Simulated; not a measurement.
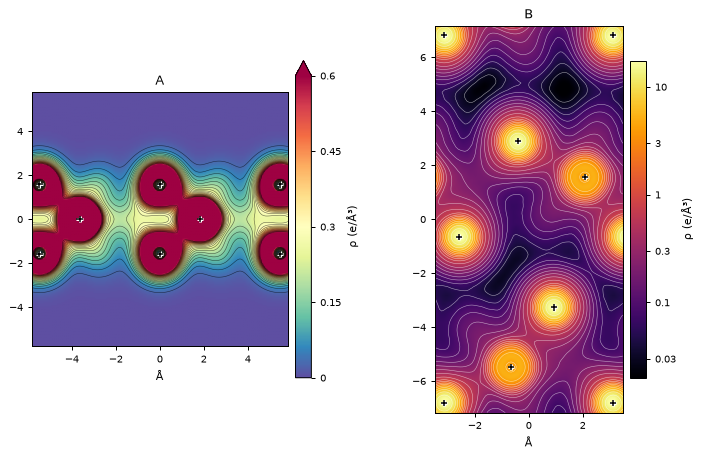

The valence pseudo-density of 2 systems, each on a plane through atoms (crosses mark nuclei in the plane).

Level of theory: DFT PBE+D3(BJ), scalar-relativistic, plane waves, PAW.

System 1: Te₂W, the (100) plane of the conventional cell. Space group Pmn2₁.

```xyz
12
Lattice="3.4833 0.0000 0.0000 0.0000 6.2643 0.0000 0.0000 0.0000 13.6349" Properties=species:S:1:pos:R:3 pbc="T T T"
Te    1.7417    4.4401   12.2882
Te    0.0000    1.8242    5.4707
Te    0.0000    4.0206    9.0149
Te    1.7417    2.2437    2.1974
Te    1.7417    0.9076    8.3629
Te    0.0000    5.3567    1.5454
Te    0.0000    1.2676   11.6397
Te    1.7417    4.9967    4.8223
W     0.0000    2.8792    0.2108
W     1.7417    3.3850    7.0283
W     1.7417    0.6519   13.6259
W     0.0000    5.6123    6.8085
```

System 2: WS₂ (slab), the (110) plane of the calculation cell, a cut from vacuum to vacuum. 

```cif
data_structure
_symmetry_space_group_name_H-M 'P 1'
_symmetry_Int_Tables_number 1
_cell_length_a 3.1594
_cell_length_b 3.1594
_cell_length_c 32.2996
_cell_angle_alpha 90.000
_cell_angle_beta 90.000
_cell_angle_gamma 120.000
_cell_volume 279.21
loop_
_atom_site_label
_atom_site_type_symbol
_atom_site_fract_x
_atom_site_fract_y
_atom_site_fract_z
_atom_site_occupancy
S1 S 0.33333 0.66667 0.45120 1
W1 W 0.66667 0.33333 0.50000 1
S2 S 0.33333 0.66667 0.54880 1
```

Which map belongs to which system?

Answer. Panel A is system 2, WS₂: the plane holds S and W. W–S (2.41 Å): the density is about 0.63 e/Å³ at the midpoint. Panel B is system 1, Te₂W: the plane holds Te and W. Te–W (2.72 Å): ρ at the midpoint is about 0.45 e/Å³.

Time and hardware: of two timed runs behind this (PBE+D3(BJ) cell relaxation; inputs of 3 to 12 atoms), the shorter took 42 s of wall time and the longer 6.2 min, on 1 to 8 threads of Arm Neoverse V2 or Intel Xeon Platinum 8375C (Ice Lake). Launch command of the longer: `dft run input.yaml --threads 8 --pin off --max-ram 22528MiB --backend cpu --events-out ev --progress --plain --runs-dir out`. The hosts were shared, and the program was a development build.
